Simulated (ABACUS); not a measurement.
# InAs: band-structure run (part 1 of 2)

- system: InAs (P6₃mc, 4 atoms in the cell)
- method: Kohn-Sham DFT of a periodic cell, r2SCAN, SG15 ONCV 1.2 PBE, no spin polarisation (ABACUS 3.10.1)

The structure derives from a Materials Project entry.

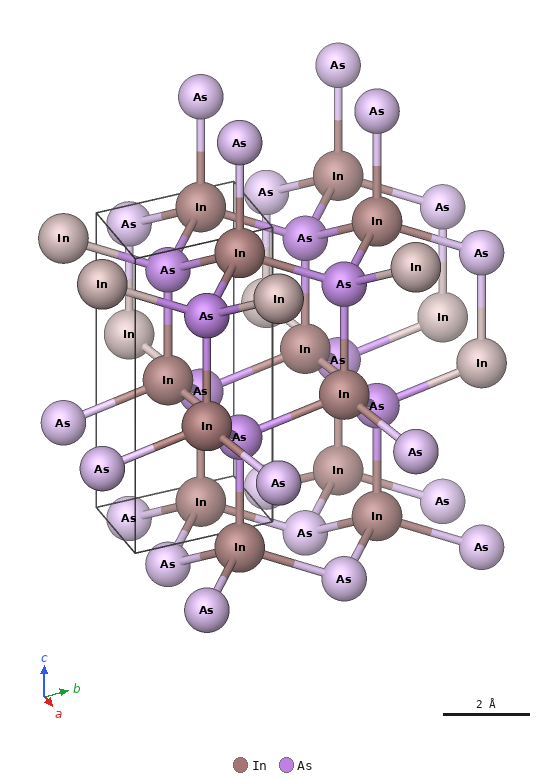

*The structure (ball-and-stick view of the cell of the calculation, repeated 2 × 2 × 1, seen slightly off an axis; neighbours outside the cell are drawn fainter). An atom can appear more than once, as a periodic image.*

Near neighbours in the periodic cell (some may lie outside the picture): In has 4 As at 2.64 to 2.65 Å; As has 4 In at 2.64 to 2.65 Å.

## The input
```
INPUT_PARAMETERS
suffix              InAs
calculation         scf
basis_type          pw
pseudo_dir          ./
symmetry            1
dft_functional      MGGA_X_R2SCAN+MGGA_C_R2SCAN
ecutwfc             97
pseudo_rcut         7
nspin               1
nbands              28
ks_solver           dav
smearing_method     fd
smearing_sigma      0.00367493
scf_thr             1e-08
scf_nmax            100
mixing_type         broyden
mixing_beta         0.7
cal_force           1
cal_stress          1
mixing_tau          1
out_chg             1
kpar                4
```

## File STRU
```
ATOMIC_SPECIES
In 114.8180 In_ONCV_PBE-1.2.upf
As 74.9216 As_ONCV_PBE-1.2.upf

LATTICE_CONSTANT
1.8897261246

LATTICE_VECTORS
4.3113997005 0.0000000000 0.0000000000
-2.1556998503 3.7337816665 0.0000000000
0.0000000000 0.0000000000 7.0887855800

ATOMIC_POSITIONS
Cartesian

In
0.0
2
-0.0000000002 2.4891877778 0.0041691984 1 1 1
2.1556998504 1.2445938887 3.5485619884 1 1 1

As
0.0
2
-0.0000000002 2.4891877778 2.6576697869 1 1 1
2.1556998504 1.2445938887 6.2020625769 1 1 1
```

## File KPT
```
K_POINTS
0
Gamma
4 4 3 0 0 0
```

Command:
```bash
OMP_NUM_THREADS=1 mpirun -np 4 abacus > log
```

## What the program printed
```
ABACUS v3.10.1

               Atomic-orbital Based Ab-initio Computation at UStc

 ------------------------------------------------------------------------------------

 READING GENERAL INFORMATION
                           global_out_dir = OUT.InAs/
                           global_in_card = INPUT
                               pseudo_dir = ./
                              orbital_dir =
                                    DSIZE = 4
                                    GSIZE = 1

 READING UNITCELL INFORMATION
                                    ntype = 2
                  lattice constant (Bohr) = 1.88973
              lattice constant (Angstrom) = 1

 READING ATOM TYPE 1
                               atom label = In
                      L=0, number of zeta = 1
                      L=1, number of zeta = 1
                      L=2, number of zeta = 1
             number of atom for this type = 2

 READING ATOM TYPE 2
                               atom label = As
                      L=0, number of zeta = 1
                      L=1, number of zeta = 1
                      L=2, number of zeta = 1
             number of atom for this type = 2

                        TOTAL ATOM NUMBER = 4
CARTESIAN COORDINATES ( UNIT =       1.889726124600 Bohr ).
    atom                   x                   y                   z     mag                  vx                  vy                  vz
tauc_In1           -0.0000000002        2.4891877778        0.0041691984  0.0000        0.0000000000        0.0000000000        0.0000000000
tauc_In2            2.1556998504        1.2445938887        3.5485619884  0.0000        0.0000000000        0.0000000000        0.0000000000
tauc_As1           -0.0000000002        2.4891877778        2.6576697869  0.0000        0.0000000000        0.0000000000        0.0000000000
tauc_As2            2.1556998504        1.2445938887        6.2020625769  0.0000        0.0000000000        0.0000000000        0.0000000000

                          Volume (Bohr^3) = 770.08
                             Volume (A^3) = 114.114

 Lattice vectors: (Cartesian coordinate: in unit of a_0)
              +4.3114                  +0                  +0
              -2.1557            +3.73378                  +0
                   +0                  +0            +7.08879
 Reciprocal vectors: (Cartesian coordinate: in unit of 2 pi/a_0)
            +0.231943           +0.133912                  -0
                   -0           +0.267825                  -0
                   +0                  -0           +0.141068
 The esolver type has been set to : ksdft_pw

                PAO radial cut off (Bohr) = 7

 Read in pseudopotential file is In_ONCV_PBE-1.2.upf
                     pseudopotential type = NC
          exchange-correlation functional = PBE
                 nonlocal core correction = 0
                        valence electrons = 13
                                     lmax = 2
                           number of zeta = 0
                     number of projectors = 6
                           L of projector = 0
                           L of projector = 0
                           L of projector = 1
                           L of projector = 1
                           L of projector = 2
                           L of projector = 2
 XC functional updated to : MGGA_X_R2SCAN+MGGA_C_R2SCAN
          exchange-correlation functional = MGGA_X_R2SCAN+MGGA_C_R2SCAN
                PAO radial cut off (Bohr) = 7

 Read in pseudopotential file is As_ONCV_PBE-1.2.upf
                     pseudopotential type = NC
          exchange-correlation functional = PBE
                 nonlocal core correction = 0
                        valence electrons = 5
                                     lmax = 2
                           number of zeta = 0
                     number of projectors = 6
                           L of projector = 0
                           L of projector = 0
                           L of projector = 1
                           L of projector = 1
                           L of projector = 2
                           L of projector = 2
 XC functional updated to : MGGA_X_R2SCAN+MGGA_C_R2SCAN
          exchange-correlation functional = MGGA_X_R2SCAN+MGGA_C_R2SCAN
     initial pseudo atomic orbital number = 0

 SETUP THE ELECTRONS NUMBER
            electron number of element In = 13
      total electron number of element In = 26
            electron number of element As = 5
      total electron number of element As = 10
            AUTOSET number of electrons:  = 36
                           occupied bands = 18
                                   NBANDS = 28
                                   NLOCAL = 36

%%%%%%%%%%%%%%%%%%%%%%%%%%%%%%%%%%%%%%%%%%%%%%%%%%%%%%%%%%%%%%%%%%%%%%%%%%%%%%%%%%%%%%%%%%%%%%%%%%%%%%%%%%
 Warning: the number of valence electrons in pseudopotential > 3 for In: [Kr] 4d10 5s2 5p1
 Pseudopotentials with additional electrons can yield (more) accurate outcomes, but may be less efficient.
 If you're confident that your chosen pseudopotential is appropriate, you can safely ignore this warning.
%%%%%%%%%%%%%%%%%%%%%%%%%%%%%%%%%%%%%%%%%%%%%%%%%%%%%%%%%%%%%%%%%%%%%%%%%%%%%%%%%%%%%%%%%%%%%%%%%%%%%%%%%%

 SETUP THE PLANE WAVE BASIS
 energy cutoff for charge/potential (unit:Ry) = 388
            fft grid for charge/potential = [ 54, 54, 90 ]
                        fft grid division = [ 1, 1, 1 ]
        big fft grid for charge/potential = [ 54, 54, 90 ]
                                     nbxx = 262440
                                     nrxx = 262440

 SETUP PLANE WAVES FOR CHARGE/POTENTIAL
                    number of plane waves = 99371
                         number of sticks = 1789

 PARALLEL PW FOR CHARGE/POTENTIAL
     PROC   COLUMNS(POT)             PW
        1           1789          99371
 --------------- sum -------------------
        1           1789          99371
                            number of |g| = 4304
                                  max |g| = 35.096
                                  min |g| = 0

----------- Double Check Mixing Parameters Begin ------------
mixing_type: broyden
mixing_beta: 0.7
mixing_gg0: 1
mixing_gg0_min: 0.1
mixing_ndim: 8
----------- Double Check Mixing Parameters End ------------

 LATTICE VECTORS: (CARTESIAN COORDINATE: IN UNIT OF A0)
              +4.3114                  +0                  +0
              -2.1557            +3.73378                  +0
                   +0                  +0            +7.08879
                       right hand lattice = 1
                                   NORM_A = 4.3114
                                   NORM_B = 4.3114
                                   NORM_C = 7.08879
                           ALPHA (DEGREE) = 90
                           BETA  (DEGREE) = 90
                           GAMMA (DEGREE) = 120

 The lattice vectors have been changed (STRU_SIMPLE.cif)

(for optimal symmetric configuration:)
                             BRAVAIS TYPE = 4
                     BRAVAIS LATTICE NAME = 04. Hexagonal cell
                                    ibrav = 4
                                    IBRAV = 4
                                  BRAVAIS = HEXAGONAL CELL
                       LATTICE CONSTANT A = 4.3114
                                C/A RATIO = 1.6442
Original cell was already a primitive cell.
                        ROTATION MATRICES = 24
              PURE POINT GROUP OPERATIONS = 6
                   SPACE GROUP OPERATIONS = 12
                                       C2 = 0
                                       C3 = 2
                                       C4 = 0
                                       C6 = 0
                                       S1 = 3
                                       S3 = 0
                                       S4 = 0
                                       S6 = 0
                              POINT GROUP = C_3v
                                       C2 = 1
                                       C3 = 2
                                       C4 = 0
                                       C6 = 2
                                       S1 = 6
                                       S3 = 0
                                       S4 = 0
                                       S6 = 0
               POINT GROUP IN SPACE GROUP = C_6v

 SETUP K-POINTS
                                    nspin = 1
                   Input type of k points = Monkhorst-Pack(Gamma)
                                   nkstot = 48
                       right hand lattice = 1
(for reciprocal lattice: )
                             BRAVAIS TYPE = 4
                     BRAVAIS LATTICE NAME = 04. Hexagonal cell
                                    ibrav = 4
                       right hand lattice = 1
(for k-lattice: )
                             BRAVAIS TYPE = 4
                     BRAVAIS LATTICE NAME = 04. Hexagonal cell
                                    ibrav = 4
                       right hand lattice = 1
                        ROTATION MATRICES = 24
                               nkstot_ibz = 8
K-POINTS REDUCTION ACCORDING TO SYMMETRY
     IBZ    DIRECT_X    DIRECT_Y    DIRECT_Z  WEIGHT  ibz2bz
       1  0.00000000  0.00000000  0.00000000  0.0208       0
       2 -0.25000000  0.25000000  0.00000000  0.1250       1
       3  0.50000000  0.50000000  0.00000000  0.0625       2
       4  0.50000000  0.25000000  0.00000000  0.1250       5
       5  0.00000000  0.00000000  0.33333333  0.0417      16
       6 -0.25000000  0.25000000  0.33333333  0.2500      17
       7  0.50000000  0.50000000  0.33333333  0.1250      18
       8  0.50000000  0.25000000  0.33333333  0.2500      21

                               nkstot now = 8
[... K-POINTS DIRECT COORDINATES: 8 rows ...]

           k-point number in this process = 2
       minimum distributed K point number = 2
[... stars of the k points ...]

[... K-POINTS CARTESIAN COORDINATES: 2 rows ...]

[... K-POINTS DIRECT COORDINATES: 2 rows ...]

 SETUP PLANE WAVES FOR WAVE FUNCTIONS
     energy cutoff for wavefunc (unit:Ry) = 97
              fft grid for wave functions = [ 54, 54, 90 ]
                    number of plane waves = 13225
                         number of sticks = 463

 PARALLEL PW FOR WAVE FUNCTIONS
     PROC   COLUMNS(POT)             PW
        1            463          13225
 --------------- sum -------------------
        1            463          13225

 SETUP NONLOCAL PSEUDOPOTENTIALS IN PLANE WAVE BASIS
 In non-local projectors:
 projector 1 L=0
 projector 2 L=0
 projector 3 L=1
 projector 4 L=1
 projector 5 L=2
 projector 6 L=2
 As non-local projectors:
 projector 1 L=0
 projector 2 L=0
 projector 3 L=1
 projector 4 L=1
 projector 5 L=2
 projector 6 L=2
      TOTAL NUMBER OF NONLOCAL PROJECTORS = 72

 Init Non-Local PseudoPotential table :
 Init Non-Local-Pseudopotential done.

                                     npwx = 12419

 -------------------------------------------
 SELF-CONSISTENT
 -------------------------------------------
                                 init_chg = atomic
```
